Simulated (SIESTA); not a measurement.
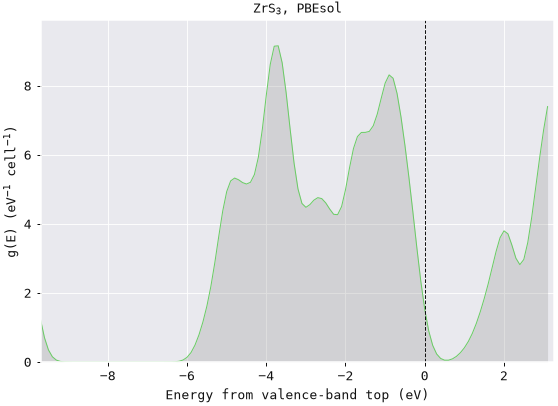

Density of states. Energies are counted from the top of the valence band. The DOS curve is built from the levels of the k mesh with Gaussians 0.55 eV wide, which also blur the band edges; ripples of that width can come from the mesh.

This input was run:

```
SystemName                      ZrS3
SystemLabel                     ZrS3
NumberOfSpecies                 2
NumberOfAtoms                   8
%block ChemicalSpeciesLabel
  1  40 Zr
  2  16 S
%endblock ChemicalSpeciesLabel

LatticeConstant                 1.0 Ang
%block LatticeVectors
     5.1784842734     0.0000000000     0.0000000000
     0.0000000000     3.6516246600     0.0000000000
    -1.1882176588     0.0000000000     9.1208161970
%endblock LatticeVectors
AtomicCoordinatesFormat         Fractional
%block AtomicCoordinatesAndAtomicSpecies
     0.7152415500     0.2500000000     0.3482132700  1  Zr
     0.2847584500     0.7500000000     0.6517867300  1  Zr
     0.4766156600     0.7500000000     0.1761873800  2  S
     0.5233843400     0.2500000000     0.8238126200  2  S
     0.7621364200     0.7500000000     0.5527937500  2  S
     0.2378635800     0.2500000000     0.4472062500  2  S
     0.1257356200     0.2500000000     0.8240944100  2  S
     0.8742643800     0.7500000000     0.1759055900  2  S
%endblock AtomicCoordinatesAndAtomicSpecies

%block kgrid.MonkhorstPack
    5   0   0  0.0
    0   7   0  0.0
    0   0   3  0.0
%endblock kgrid.MonkhorstPack
XC.Functional                   GGA
XC.Authors                      PBEsol
PAO.BasisSize                   DZP
PAO.EnergyShift                 0.003 Ry
Mesh.Cutoff                     800 Ry
OccupationFunction              FD
ElectronicTemperature           0.05 eV
MaxSCFIterations                120
SCF.MustConverge                false
SCF.Mixer.Method                Pulay
SCF.Mixer.Weight                0.25
SCF.Mixer.History               8
SCF.DM.Tolerance                5.0e-05
SCF.H.Tolerance                 1.0e-03 eV
WriteForces                     true
Charge.Mulliken                 end
BandLinesScale                  ReciprocalLatticeVectors
%block BandLines
    1    0.000000   0.000000   0.000000  \Gamma
    6    0.000000   0.000000   0.500000  Y
    9   -0.471503   0.000000   0.608188  H
    2   -0.500000   0.000000   0.500000  C
   14   -0.500000   0.500000   0.500000  E
    2   -0.528497   0.500000   0.391812  M1
    4   -0.500000   0.500000   0.000000  A
   14   -0.500000   0.000000   0.000000  X
    4   -0.528497   0.000000   0.391812  H1
    1   -0.471503   0.500000   0.608188  M
    9    0.000000   0.500000   0.500000  D
    6    0.000000   0.500000   0.000000  Z
    1    0.000000   0.000000   0.500000  Y
   14    0.000000   0.500000   0.500000  D
%endblock BandLines
%block PAO.Basis
  Zr 5
  n=4 0 2
    3.497 0.000
  n=5 0 2
    8.986 0.000
  n=4 1 2
    4.065 0.000
  n=5 1 1
    8.986
  n=4 2 2
    7.326 0.000
%endblock PAO.Basis
```

System: ZrS3, space group P2_1/m, 8 atoms in the cell.

Level of theory: PBEsol, PseudoDojo 0.4 standard (PBEsol files), no spin polarisation, no spin-orbit coupling, 5×7×3 k mesh; code SIESTA.

Question: Metal or insulator, going by the density of states?

Answer: There is a gap; over the k points computed it is 0.94 eV (indirect; the smallest direct gap on the k mesh is 1.01 eV).

The basis of atomic orbitals isn't converged, which shifts gaps and empty levels. LDA, GGA and most meta-GGA functionals understate gaps. The cell comes from a database of computed structures, and whether it is the stable form of this composition wasn't checked.

Time and hardware: the PBEsol band structure behind this (8 atoms in its input) took 2.3 min of wall time on one thread of Arm Neoverse V1. Command: `siesta ZrS3.fdf > ZrS3.out 2>&1`. The host was shared with other jobs, which can slow a run.
